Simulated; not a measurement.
## In2O3: 5 runs along one coordinate

System: In2O3 (Cc, 10 atoms in the cell).
Method: DFT r2SCAN, scalar-relativistic, plane waves, PAW, no spin polarisation.

The 5 runs differ only in the geometry, by a shift of atoms along one path in a fixed cell. The shift s is measured from run 3: O5 moves along the Cartesian direction (−0.87, 0.50, 0.00), and O6, O7, O8, O9 and O10 with it in fixed proportion. The structure derives from an entry of the Crystallography Open Database.

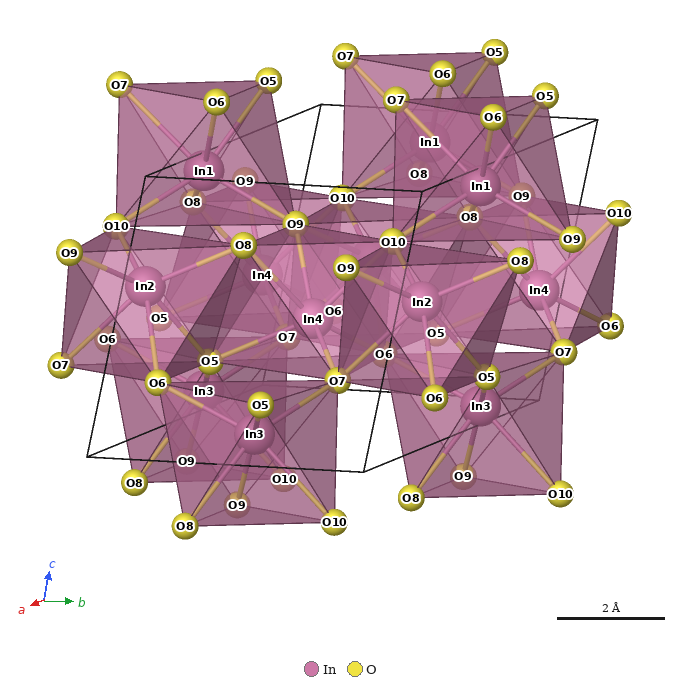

Figure 1. The structure of run 3 (polyhedral view of the cell 2 times as large as that of the calculation, set on its symmetry axes, seen slightly off an axis; polyhedra are completed across the faces of the cell; atoms are numbered from 1 in the order of the input).

## Input of run 3
```yaml
crystal:
  lattice:
    - [2.7539365881, 1.5899860304, 4.8534198897]
    - [-2.7539365881, 1.5899860304, 4.8534198897]
    - [0.0, -3.1799720609, 4.8534198897]
  atoms:
    - { symbol: In, position: [0.3570704058, 0.3570704058, 0.3570704058] }
    - { symbol: In, position: [0.1429295942, 0.1429295942, 0.1429295942] }
    - { symbol: In, position: [0.6429295942, 0.6429295942, 0.6429295942] }
    - { symbol: In, position: [0.8570704058, 0.8570704058, 0.8570704058] }
    - { symbol: O, position: [0.5334712, 0.9796316405, 0.2368971595] }
    - { symbol: O, position: [0.2368971595, 0.5727797215, 0.940323119] }
    - { symbol: O, position: [0.940323119, 0.276205681, 0.5334712] }
    - { symbol: O, position: [0.440323119, 0.0727797215, 0.7368971595] }
    - { symbol: O, position: [0.7368971595, 0.4796316405, 0.0334712] }
    - { symbol: O, position: [0.0334712, 0.776205681, 0.440323119] }
basis:
  ecutwfc: 500
kpoints:
  mp_grid: { grid: [6, 6, 6] }
hamiltonian:
  xc: r2scan
scf:
  occupations: { method: gaussian, width: 0.05 }
output:
  forces: true
  stress: true
  eigenvalues: true
```

Command:
```bash
dft run input.yaml --threads 2 --pin off --max-ram 5120MiB --backend cpu --events-out ev --progress --plain --runs-dir out
```

Run 2 differs from it as follows:
```diff
-    - { symbol: O, position: [0.5334712, 0.9796316405, 0.2368971595] }
-    - { symbol: O, position: [0.2368971595, 0.5727797215, 0.940323119] }
-    - { symbol: O, position: [0.940323119, 0.276205681, 0.5334712] }
-    - { symbol: O, position: [0.440323119, 0.0727797215, 0.7368971595] }
-    - { symbol: O, position: [0.7368971595, 0.4796316405, 0.0334712] }
-    - { symbol: O, position: [0.0334712, 0.776205681, 0.440323119] }
+    - { symbol: O, position: [0.5400226203, 0.9665288, 0.2434485798] }
+    - { symbol: O, position: [0.2434485798, 0.559676881, 0.9468745393] }
+    - { symbol: O, position: [0.9468745393, 0.2631028405, 0.5400226203] }
+    - { symbol: O, position: [0.4468745393, 0.059676881, 0.7434485798] }
+    - { symbol: O, position: [0.7434485798, 0.4665288, 0.0400226203] }
+    - { symbol: O, position: [0.0400226203, 0.7631028405, 0.4468745393] }
```

## Results, with one run withheld

| run | shift s of O5 (Å) | free energy per atom, from the lowest run given (meV) | pressure (GPa) | gap on the mesh (eV) | force along the path (eV/Å) |
| --- | --- | --- | --- | --- | --- |
| 1 | −0.3750 | 106.24 | 6.51 | 1.79 | 11.775 |
| 2 | −0.0625 | ? | ? | ? | ? |
| 3 | 0.0000 | 0.00 | 1.61 | 1.80 | −5.440 |
| 4 | 0.0625 | 43.25 | 3.64 | 1.80 | −8.445 |
| 5 | 0.1875 | 191.28 | 10.27 | 1.79 | −15.509 |

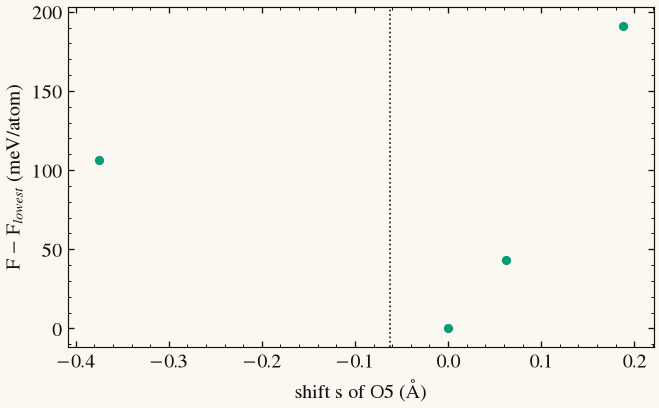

Figure 2. Free energy per atom of the runs given; the dotted line marks run 2.

What should run 2 give?

A quadratic polynomial in the coordinate, fitted to the 4 runs given, misses them by at most 1.44 meV per atom. With x = s + 0.0312, it reads F = −17.173 + 441.89 x + 2329.9 x² (meV per atom). At run 2 it gives −28.72 meV per atom, and the run itself gives −25.23. The slope of the fit gives a force −dF/ds of −2.960 eV/Å along the path (summed over the atoms that move), and the printed forces give −2.662 eV/Å. The fit has its minimum at s = −0.1260 Å.

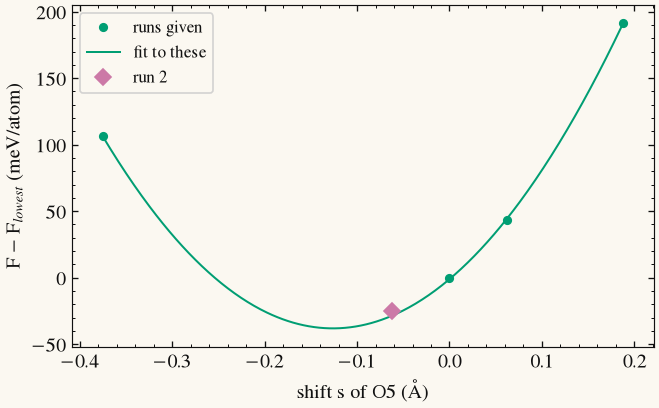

Figure 3. The fit and the withheld run.

## Output, shortened to warnings, some set-up lines, iterations and results (run 2)
```
Basis set: ecut = 500 eV, 3227 PW (Γ), exchange–correlation on 180×180×180 points (64 copies of the dense FFT grid, shifted against one another)
Symmetry: 2 space group operations
k-points: 68 of 216 (time reversal used)
Initial density: superposition of atomic densities (neutral atoms: chi_scale 0, normalization atom), corrected by the library's trained network
[...]
SCF iter   1: F=—  HF=-25861.237332 eV  |F-HF|=—  |Δ(HF+E_count)|=         —  Δρ=1.17e-2  dr2=1.25e-1  dr2_τ=3.38e-1  ethr=1.77e-3  ⟨swp⟩=6.2  Hψ=14879  notcnv=0  defer=36
SCF iter   2: F=—  HF=-25861.388756 eV  |F-HF|=—  |Δ(HF+E_count)|=   1.51e-1  Δρ=6.36e-3  dr2=3.05e-2  dr2_τ=2.03e-3  ethr=1.42e-4  ⟨swp⟩=2.4  Hψ=7639  notcnv=0  defer=337
SCF iter   3: F=—  HF=-25861.386108 eV  |F-HF|=—  |Δ(HF+E_count)|=   2.65e-3  Δρ=9.63e-4  dr2=6.34e-4  dr2_τ=1.08e-4  ethr=3.46e-5  ⟨swp⟩=2.5  Hψ=5976  notcnv=0  defer=201
SCF iter   4: F=—  HF=-25861.386356 eV  |F-HF|=—  |Δ(HF+E_count)|=   2.48e-4  Δρ=2.75e-4  dr2=8.39e-5  dr2_τ=1.01e-5  ethr=7.21e-7  ⟨swp⟩=2.3  Hψ=5003  notcnv=0  defer=201
SCF iter   5: F=—  HF=-25861.386451 eV  |F-HF|=—  |Δ(HF+E_count)|=   9.49e-5  Δρ=1.60e-4  dr2=2.55e-5  dr2_τ=3.89e-6  ethr=9.54e-8  ⟨swp⟩=2.0  Hψ=6319  notcnv=0  defer=201
SCF iter   6: F=—  HF=-25861.386450 eV  |F-HF|=—  |Δ(HF+E_count)|=   6.72e-7  Δρ=3.77e-5  dr2=1.54e-6  dr2_τ=9.46e-8  ethr=2.90e-8  ⟨swp⟩=2.0  Hψ=4286  notcnv=0  defer=201
SCF iter   7: F=—  HF=-25861.386450 eV  |F-HF|=—  |Δ(HF+E_count)|=   2.82e-7  Δρ=1.34e-5  dr2=2.03e-7  dr2_τ=2.44e-8  ethr=1.75e-9  ⟨swp⟩=2.0  Hψ=5511  notcnv=0  defer=201
SCF iter   8: F=-25861.386450 eV  HF=-25861.386450 eV  |F-HF|=2.18e-10  |Δ(HF+E_count)|=   1.06e-8  Δρ=2.82e-6  dr2=1.23e-8  dr2_τ=7.86e-10  ethr=1.14e-10  ⟨swp⟩=10.9  …
SCF 1 converged in 8 iterations: F = -25861.386450 eV  dr2 = 1.23e-8
SCF converged after 8 iterations
Free energy (F): -25861.386450 eV
Harris-Foulkes:  -25861.386450 eV  (|F-HF|=2.18e-10)
Internal energy: -25861.386450 eV  (E = F + TS)
E sigma→0 (E₀):  -25861.386450 eV
Fermi energy:    9.336971 eV
--- Per-component energies (eV) ---
  E_band       = -32.339399
  E_kinetic    = 2040.098028
  E_local      = -5925.272364  (includes V_loc(G=0)·N_el)
  E_nonlocal   = 1775.229725
  E_hartree    = 2286.958803
  E_xc         = -1237.042284
  E_vxc        = -1049.909133  (∫ρ·V_xc dr)
  E_paw        = -17725.795991  (= ΣΔE_a)
  E_vpaw       = -1514.609845  (= ΣTr[D̂ρ^β])
  E_aug_tail   = 0.006077  (compensation charges beyond the density's cutoff)
  E_vtau       = 68.196547  (kinetic-family band-sum trace: ∫τ·v_τ [+ j·A + Jᵃ·Aᵃ] dr)
  E_ewald      = -7079.238983
  E_core_change = 3.670538  (= ΣΔE_core)
  E_smearing   = -0.000000  (= −TS)
  E_closure    = -0.000000  (closes the sum)
  Σ components = -25861.386450   (vs F -25861.386450, Δ=0.00e0)
--- Forces (eV/Å), atoms counted from 1 ---
  atom   1  In    -0.58947211     0.34199293    -0.02382843
  atom   2  In    -0.51952123     0.39893327     0.02175418
  atom   3  In    -0.60524696     0.25045194     0.02175418
  atom   4  In    -0.59091062     0.33950136    -0.02382843
  atom   5  O      0.35052355    -0.19083531     0.08373410
  atom   6  O      0.43001797    -0.15391209     0.14409655
  atom   7  O      0.44694386    -0.19094106    -0.22575435
  atom   8  O      0.34830076    -0.29545045     0.14409655
  atom   9  O      0.34053000    -0.20814465     0.08373410
  atom  10  O      0.38883174    -0.29159420    -0.22575435
  max |Σ_I F_I| component: 4.08e-6 eV/Å
--- Stress (GPa, compression-positive) ---
        0.495608      -0.142341       0.061307
       -0.142341       0.331247      -0.035396
        0.061310      -0.035397       0.404353
  P = ⅓ Tr σ = 0.4104 GPa (4.104 kbar)
```

Run times: 5 timed runs behind this (r2SCAN single point; inputs of 10 atoms) took 26 to 29 s of wall time each (median 27 s), on 2 threads of Intel Xeon Platinum 8488C (Sapphire Rapids). The hosts were shared, and the program was a development build.
